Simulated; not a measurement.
Geometry relaxation of Si$_{16}$C (charge −1) (part 3 of 3)

Continued. System: Si$_{16}$C (defect cell, 17 atoms in the cell, total charge −1). Method: DFT PBE, scalar-relativistic, plane waves, PAW, spin-polarised; cutoff 420 eV, 2×2×2 k-mesh, Gaussian smearing of 0.01 eV, collinear spins. The structure derives from an entry of the Crystallography Open Database.

Geometry of the input (Å; fractional positions):
```
0.0000  5.4697  5.4697
5.4697  0.0000  5.4697
5.4697  5.4697  0.0000
Si 0.3664  0.3932  0.3759
Si 0.3908  0.3262  0.8923
Si 0.3731  0.8897  0.3643
Si 0.3262  0.9018  0.9005
Si 0.8646  0.3931  0.3763
Si 0.8580  0.4022  0.8832
Si 0.8566  0.8873  0.4023
Si 0.8790  0.9002  0.8986
Si 0.2376  0.2640  0.2609
Si 0.2304  0.2677  0.7483
Si 0.2315  0.7651  0.2615
Si 0.3046  0.6806  0.7153
Si 0.7400  0.2589  0.2599
Si 0.7493  0.2677  0.7513
Si 0.7373  0.7668  0.2677
Si 0.7243  0.7766  0.7760
C  0.1444  -0.1830  -0.1035
```

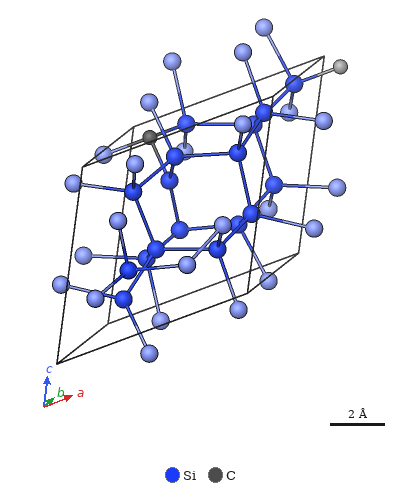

**Figure 1.** The geometry at step 8 of the log (ball-and-stick view of the cell of the calculation, seen slightly off an axis; neighbours outside the cell are drawn fainter).

Trajectory as extended XYZ, continued:
```
17
Lattice="0.0000 5.4697 5.4697 5.4697 0.0000 5.4697 5.4697 5.4697 0.0000" Properties=species:S:1:pos:R:3:forces:R:3 step=2 energy=-10412.27263
Si    4.2190    4.0563    4.1436    0.0104  -0.0042  -0.0138
Si    6.6469    7.0212    3.9198    0.0019  -0.0184  -0.0859
Si    6.8690    4.0213    6.9113    0.0692  -0.0405  -0.0355
Si    9.8353    6.7125    6.7117   -0.0454  -0.0663   0.0617
Si    4.2292    6.7973    6.8830    0.0241   0.0079  -0.0131
Si    7.0341    9.5155    6.8961    0.0118   0.0031  -0.0301
Si    7.0602    6.8720    9.5421   -0.0505   0.0099   0.0138
Si    9.8394    9.7299    9.7197    0.0958  -0.2279  -0.1793
Si    2.8699    2.7175    2.7485   -0.0072  -0.0201   0.0289
Si    5.5569    5.3587    2.7083   -0.0103   0.0212  -0.0212
Si    5.6393    2.7015    5.4486    0.1221   0.0687  -0.0415
Si    7.6041    5.5625    5.3881   -0.3131  -0.0947   0.0901
Si    2.8579    5.4552    5.4884    0.0318  -0.0372   0.0486
Si    5.5624    8.2332    5.5710   -0.0500   0.0831   0.0908
Si    5.6633    5.4920    8.2276   -0.0328   0.0231   0.0428
Si    8.4987    8.2137    8.2201    0.0311   0.0071  -0.0029
C    -1.5925    0.2386   -0.2262    0.1110   0.2853   0.0465
17
Lattice="0.0000 5.4697 5.4697 5.4697 0.0000 5.4697 5.4697 5.4697 0.0000" Properties=species:S:1:pos:R:3:forces:R:3 step=3 energy=-10412.31118
Si    4.2542    4.0364    4.1546   -0.0275  -0.0096  -0.0117
Si    6.5772    7.0249    3.9205   -0.0111   0.0305  -0.0306
Si    6.9235    3.9922    6.9528    0.0849  -0.0168  -0.0001
Si    9.8104    6.7030    6.6539   -0.0021   0.0786   0.1082
Si    4.2562    6.7904    6.9133   -0.0266   0.0102   0.0041
Si    7.0441    9.5260    6.8903    0.0110   0.0320  -0.0262
Si    7.0995    6.8622    9.5553    0.0507  -0.0037   0.0077
Si    9.8135    9.7583    9.7121   -0.0077  -0.1102  -0.0874
Si    2.8818    2.6657    2.8111   -0.0238  -0.0475   0.0358
Si    5.5257    5.3581    2.6694    0.0033   0.0007  -0.0138
Si    5.6959    2.7010    5.4639   -0.0110   0.0080   0.0398
Si    7.5309    5.5464    5.3830   -0.0264  -0.0791   0.0948
Si    2.9069    5.4454    5.5022   -0.0214   0.0155  -0.0052
Si    5.5280    8.2746    5.5897   -0.0046  -0.0004   0.0014
Si    5.7007    5.4802    8.2469   -0.0371  -0.0242  -0.0182
Si    8.5128    8.2111    8.2023    0.0576   0.0011   0.0127
C    -1.6681    0.3234   -0.3197   -0.0082   0.1148  -0.1113
17
Lattice="0.0000 5.4697 5.4697 5.4697 0.0000 5.4697 5.4697 5.4697 0.0000" Properties=species:S:1:pos:R:3:forces:R:3 step=4 energy=-10412.33022
Si    4.2721    4.0046    4.1724    0.0203   0.0310   0.0181
Si    6.4785    6.9852    3.9593   -0.0740   0.0251   0.0245
Si    7.0349    3.9288    7.0229   -0.0630   0.2942  -0.2314
Si    9.7939    6.7131    6.5948   -0.0842   0.1533  -0.0005
Si    4.2662    6.7737    6.9366   -0.0075  -0.0215  -0.0153
Si    7.0506    9.5456    6.8636   -0.0071  -0.0196   0.0754
Si    7.1328    6.8786    9.5307    0.0854   0.0387  -0.0031
Si    9.7931    9.8176    9.6990   -0.2425   0.1431   0.0115
Si    2.8858    2.5439    2.9310    0.1502  -0.0975   0.1296
Si    5.4759    5.3391    2.6229   -0.0408  -0.0631   0.0690
Si    5.7693    2.7178    5.4902   -0.0193   0.0384  -0.0675
Si    7.4828    5.5138    5.4166    0.2793  -0.2192   0.2131
Si    2.9307    5.4558    5.4870    0.0109   0.0043  -0.0419
Si    5.4690    8.3236    5.6094    0.0147  -0.1116   0.0035
Si    5.7500    5.4569    8.2322    0.1281   0.0601  -0.1170
Si    8.5454    8.2425    8.1745   -0.0764  -0.0157  -0.0330
C    -1.7378    0.4585   -0.4413   -0.0740  -0.2401  -0.0349
17
Lattice="0.0000 5.4697 5.4697 5.4697 0.0000 5.4697 5.4697 5.4697 0.0000" Properties=species:S:1:pos:R:3:forces:R:3 step=5 energy=-10412.35880
Si    4.2541    4.0048    4.2024   -0.0265  -0.0230  -0.0263
Si    6.4463    6.9016    4.0367   -0.0944   0.0840  -0.0218
Si    7.1244    3.8728    7.0849   -0.0910   0.2652  -0.2097
Si    9.7987    6.7849    6.5278   -0.0925   0.0444  -0.0205
Si    4.2570    6.7447    6.9547   -0.0353   0.0437   0.0225
Si    6.9516    9.5648    6.8587    0.0663  -0.0566   0.0438
Si    7.1955    6.9126    9.5162   -0.0086   0.0165  -0.0273
Si    9.8043    9.8555    9.6257   -0.1760   0.1105   0.0438
Si    2.8990    2.4365    3.0456    0.2086  -0.2411   0.2063
Si    5.3735    5.3655    2.6097    0.0749  -0.0066   0.0945
Si    5.8420    2.7723    5.4714   -0.0628   0.0371  -0.0370
Si    7.5299    5.4391    5.4661    0.2917  -0.0273   0.0280
Si    2.8970    5.4442    5.5120    0.0974   0.0533  -0.0639
Si    5.3867    8.3254    5.5922    0.0740  -0.1125  -0.0425
Si    5.8347    5.4787    8.1990    0.0072   0.0098  -0.1162
Si    8.5305    8.2972    8.1055   -0.0250   0.0115   0.0110
C    -1.7319    0.4987   -0.5069   -0.2083  -0.2088   0.1152
17
Lattice="0.0000 5.4697 5.4697 5.4697 0.0000 5.4697 5.4697 5.4697 0.0000" Properties=species:S:1:pos:R:3:forces:R:3 step=6 energy=-10412.37240
Si    4.2557    4.0086    4.1729    0.0009  -0.0349   0.0387
Si    6.4446    6.8532    4.0908   -0.0431   0.0661  -0.1226
Si    7.1578    3.8262    7.1235   -0.1280   0.1062  -0.1126
Si    9.7839    6.8195    6.5474    0.0527  -0.0527   0.0325
Si    4.2583    6.7684    6.9224   -0.0010  -0.0583   0.0499
Si    6.9770    9.5942    6.8197    0.0053  -0.0518   0.0538
Si    7.1390    6.9236    9.4937    0.0854   0.0073  -0.0205
Si    9.7825    9.8814    9.6053    0.0438  -0.0192   0.0378
Si    2.9251    2.3480    3.1146    0.1116  -0.1161   0.1721
Si    5.3929    5.3688    2.5943    0.0147   0.0569   0.0378
Si    5.8296    2.8016    5.4797    0.0157   0.0056  -0.0325
Si    7.5507    5.3994    5.5263   -0.0097   0.0473  -0.0300
Si    2.9152    5.4802    5.4567   -0.0672  -0.0123   0.0259
Si    5.3944    8.3524    5.5689    0.0342  -0.0369  -0.0056
Si    5.8271    5.4678    8.1431    0.0186   0.0485   0.0063
Si    8.4974    8.3122    8.1158   -0.0375   0.0484  -0.0766
C    -1.7379    0.4937   -0.4732   -0.0957  -0.0028  -0.0570
17
Lattice="0.0000 5.4697 5.4697 5.4697 0.0000 5.4697 5.4697 5.4697 0.0000" Properties=species:S:1:pos:R:3:forces:R:3 step=7 energy=-10412.39967
Si    4.2570    4.0035    4.1890   -0.0083  -0.0308   0.0026
Si    6.4088    6.8634    4.0788   -0.0086   0.0150  -0.0368
Si    7.1822    3.8348    7.1154    0.1073  -0.1300   0.1229
Si    9.7854    6.8263    6.5249    0.0447  -0.0262   0.0839
Si    4.2589    6.7536    6.9362   -0.0088  -0.0071   0.0373
Si    6.9613    9.5893    6.8257   -0.0059  -0.0060   0.0044
Si    7.1604    6.9271    9.4899    0.0707   0.0152  -0.0196
Si    9.7823    9.8953    9.5965    0.0608  -0.0882   0.0138
Si    2.9592    2.2834    3.1862    0.0330  -0.0375   0.0616
Si    5.3704    5.3684    2.5893   -0.0229   0.0063   0.0042
Si    5.8505    2.8060    5.4762    0.0127   0.0602  -0.0234
Si    7.5378    5.4099    5.5147   -0.0861   0.0834  -0.0649
Si    2.9090    5.4729    5.4692   -0.0333  -0.0027   0.0068
Si    5.3735    8.3539    5.5740   -0.0196  -0.0011   0.0124
Si    5.8476    5.4693    8.1424    0.0074   0.0307  -0.0524
Si    8.5039    8.3226    8.0988    0.0005  -0.0018  -0.0088
C    -1.7549    0.5195   -0.5055   -0.1436   0.1205  -0.1441
17
Lattice="0.0000 5.4697 5.4697 5.4697 0.0000 5.4697 5.4697 5.4697 0.0000" Properties=species:S:1:pos:R:3:forces:R:3 step=8 energy=-10412.50842
Si    4.2584    3.9923    4.2114   -0.0291  -0.0001  -0.0596
Si    6.3423    6.8714    4.0690    0.0326   0.0449  -0.0166
Si    7.2703    3.8178    7.1336    0.0930  -0.0144   0.0088
Si    9.7824    6.8389    6.4788    0.0696   0.0931   0.1485
Si    4.2582    6.7336    6.9584   -0.0273   0.0683  -0.0057
Si    6.9423    9.5854    6.8305   -0.0284   0.0361  -0.0379
Si    7.1878    6.9366    9.4809    0.0173   0.0121  -0.0114
Si    9.7792    9.9291    9.5795    0.0927  -0.1466  -0.0909
Si    3.0204    2.1572    3.3221    0.1325  -0.3680   0.3374
Si    5.3270    5.3636    2.5728   -0.0411  -0.0453  -0.0628
Si    5.8955    2.8362    5.4806    0.0092  -0.0016  -0.0215
Si    7.4983    5.4149    5.5083   -0.1129   0.0688  -0.0454
Si    2.9026    5.4671    5.4810   -0.0207   0.0154  -0.0161
Si    5.3317    8.3664    5.5851   -0.0521   0.0615   0.0195
Si    5.8920    5.4636    8.1168    0.0032   0.0192  -0.0022
Si    8.5170    8.3361    8.0764    0.0333  -0.0279   0.0384
C    -1.8120    0.5890   -0.5835   -0.1719   0.1844  -0.1827
17
Lattice="0.0000 5.4697 5.4697 5.4697 0.0000 5.4697 5.4697 5.4697 0.0000" Properties=species:S:1:pos:R:3:forces:R:3 step=9 energy=-10412.63146
Si    4.2421    3.9721    4.2094   -0.0134  -0.0126  -0.0451
Si    6.2921    6.8779    4.0637    0.1358  -0.0125   0.0303
Si    7.3401    3.8076    7.1401    0.0117   0.0429  -0.0541
Si    9.7996    6.8711    6.4650   -0.0004   0.0310   0.1219
Si    4.2427    6.7350    6.9746   -0.0166   0.0445   0.0115
Si    6.9244    9.5956    6.8193    0.0245  -0.0003   0.0039
Si    7.1992    6.9489    9.4672    0.0418   0.0170  -0.0241
Si    9.7994    9.9460    9.5460    0.0022  -0.1049  -0.0274
Si    3.0718    2.0188    3.4570    0.1174  -0.3092   0.3026
Si    5.2903    5.3559    2.5570    0.0143  -0.0173  -0.0538
Si    5.9318    2.8730    5.4733   -0.0922  -0.0359  -0.0470
Si    7.4554    5.4212    5.5181    0.0108   0.0861  -0.0835
Si    2.8988    5.4705    5.4755   -0.0397   0.0071  -0.0095
Si    5.2932    8.3841    5.5905    0.0116   0.0571  -0.0003
Si    5.9305    5.4708    8.0747   -0.0937   0.0523   0.0445
Si    8.5204    8.3547    8.0608    0.0049  -0.0056   0.0002
C    -1.8384    0.5961   -0.5905   -0.1193   0.1594  -0.1692
17
Lattice="0.0000 5.4697 5.4697 5.4697 0.0000 5.4697 5.4697 5.4697 0.0000" Properties=species:S:1:pos:R:3:forces:R:3 step=10 energy=-10412.59812 accepted=F
Si    4.2207    3.9658    4.1895   -0.0405  -0.0984  -0.0538
Si    6.2990    6.8843    4.0595   -0.0016   0.0722  -0.0651
Si    7.3464    3.8193    7.1248   -0.0457   0.1234  -0.1175
Si    9.8006    6.8815    6.4756    0.0365  -0.0243  -0.0094
Si    4.2212    6.7545    6.9792   -0.0308   0.0613   0.0950
Si    6.9321    9.5995    6.8172   -0.0168  -0.0008  -0.0188
Si    7.2081    6.9623    9.4545   -0.1132  -0.0352   0.0276
Si    9.8009    9.9382    9.5326    0.0515  -0.0143   0.0101
Si    3.1439    1.8895    3.5860   -0.3533   0.8225  -0.8387
Si    5.2911    5.3511    2.5448    0.0176   0.0544   0.0825
Si    5.9169    2.8834    5.4530    0.0316   0.0113   0.0379
Si    7.4370    5.4354    5.5110   -0.0512  -0.0892   0.0876
Si    2.8887    5.4769    5.4674    0.0232   0.0271  -0.0133
Si    5.2934    8.3999    5.5931    0.0067  -0.0840  -0.0452
Si    5.9190    5.4929    8.0637    0.0215  -0.0410  -0.0216
Si    8.5271    8.3602    8.0524   -0.0151  -0.0003   0.0156
C    -1.8527    0.6044   -0.6024    0.4791  -0.7850   0.8271
17
Lattice="0.0000 5.4697 5.4697 5.4697 0.0000 5.4697 5.4697 5.4697 0.0000" Properties=species:S:1:pos:R:3:forces:R:3 step=11 energy=-10412.66590
Si    4.2286    3.9734    4.1919   -0.0013  -0.0590  -0.0255
Si    6.3132    6.8912    4.0534   -0.0089  -0.0090   0.0080
Si    7.3225    3.8318    7.1135    0.0240  -0.0291   0.0308
Si    9.7986    6.8674    6.4879    0.0434   0.0100   0.0178
Si    4.2285    6.7533    6.9709   -0.0017   0.0235   0.0619
Si    6.9413    9.5989    6.8155    0.0145  -0.0071   0.0071
Si    7.1859    6.9549    9.4595   -0.0197  -0.0093   0.0071
Si    9.7979    9.9266    9.5478    0.0427  -0.0125  -0.0123
Si    3.1154    1.9562    3.5188    0.0503  -0.0568   0.0570
Si    5.3091    5.3510    2.5547   -0.0100   0.0319   0.0205
Si    5.9044    2.8711    5.4640   -0.0074   0.0314  -0.0068
Si    7.4476    5.4359    5.5080   -0.0017   0.0401  -0.0386
Si    2.8939    5.4813    5.4633   -0.0286  -0.0025   0.0034
Si    5.3093    8.3902    5.5934   -0.0090  -0.0226  -0.0289
Si    5.9035    5.4807    8.0739   -0.0056   0.0074  -0.0308
Si    8.5214    8.3509    8.0635   -0.0373  -0.0082   0.0098
C    -1.8280    0.5846   -0.5782   -0.0437   0.0716  -0.0807
17
Lattice="0.0000 5.4697 5.4697 5.4697 0.0000 5.4697 5.4697 5.4697 0.0000" Properties=species:S:1:pos:R:3:forces:R:3 step=12 energy=-10412.66859
Si    4.2214    3.9709    4.1895   -0.0084   0.0115  -0.0036
Si    6.3171    6.8902    4.0545    0.0140  -0.0033   0.0036
Si    7.3340    3.8339    7.1112   -0.0053  -0.0019   0.0011
Si    9.8053    6.8767    6.4915    0.0012  -0.0257  -0.0095
Si    4.2216    6.7551    6.9738   -0.0088   0.0048  -0.0135
Si    6.9332    9.5953    6.8193    0.0009  -0.0043   0.0038
Si    7.1742    6.9527    9.4621   -0.0031  -0.0036   0.0036
Si    9.8052    9.9230    9.5379    0.0060   0.0044   0.0244
Si    3.1264    1.9429    3.5319   -0.0038   0.0056  -0.0043
Si    5.3070    5.3558    2.5599   -0.0109   0.0019  -0.0104
Si    5.9045    2.8843    5.4623    0.0036  -0.0009   0.0087
Si    7.4565    5.4395    5.5051    0.0187   0.0117  -0.0114
Si    2.8823    5.4787    5.4660    0.0069  -0.0044   0.0046
Si    5.3071    8.3848    5.5890   -0.0114   0.0104  -0.0018
Si    5.9044    5.4826    8.0608    0.0048  -0.0096   0.0005
Si    8.5103    8.3469    8.0681    0.0071   0.0080  -0.0121
C    -1.8171    0.5859   -0.5811   -0.0114  -0.0047   0.0162
17
Lattice="0.0000 5.4697 5.4697 5.4697 0.0000 5.4697 5.4697 5.4697 0.0000" Properties=species:S:1:pos:R:3:forces:R:3 step=13 energy=-10412.66873
Si    4.2201    3.9722    4.1894    0.0017  -0.0014   0.0021
Si    6.3174    6.8897    4.0552   -0.0009   0.0019  -0.0018
Si    7.3318    3.8335    7.1112    0.0007   0.0047  -0.0041
Si    9.8066    6.8737    6.4899    0.0038   0.0045   0.0059
Si    4.2198    6.7556    6.9726    0.0023  -0.0027   0.0018
Si    6.9338    9.5933    6.8210   -0.0004   0.0007  -0.0010
Si    7.1750    6.9529    9.4614    0.0021  -0.0009  -0.0001
Si    9.8063    9.9247    9.5407    0.0030  -0.0058  -0.0055
Si    3.1253    1.9447    3.5307   -0.0002   0.0022  -0.0028
Si    5.3066    5.3550    2.5594   -0.0003   0.0002   0.0016
Si    5.9040    2.8839    5.4619    0.0015   0.0023  -0.0026
Si    7.4581    5.4401    5.5049   -0.0054  -0.0059   0.0059
Si    2.8810    5.4779    5.4669   -0.0005   0.0026  -0.0025
Si    5.3064    8.3855    5.5897    0.0000  -0.0018  -0.0001
Si    5.9038    5.4828    8.0608    0.0013   0.0031  -0.0015
Si    8.5143    8.3469    8.0669   -0.0036  -0.0017   0.0061
C    -1.8171    0.5868   -0.5810   -0.0050  -0.0021  -0.0014
```

Key numbers:

```csv
quantity,value
outcome,converged
electrons treated,69
free energy,−10412.6687 eV
Fermi energy,6.840 eV
gap on the k-point mesh,none (metallic)
net moment of the cell,0.00 μB
integrated absolute moment,0.00 μB
final volume,327.28 Å³
largest force (length of the vector) at the end,0.010 eV/Å
hardware,"2 threads of Intel Xeon @ 2.70GHz, 189 GiB of memory available, shared host"
wall time,2.9 min (CPU time 5.5 min)
peak memory,0.8 GiB
```

Remarks:

Warnings of the run: starting moments were lost or changed. The k-point mesh may be coarse for a cell of this size, so the results may not be converged.
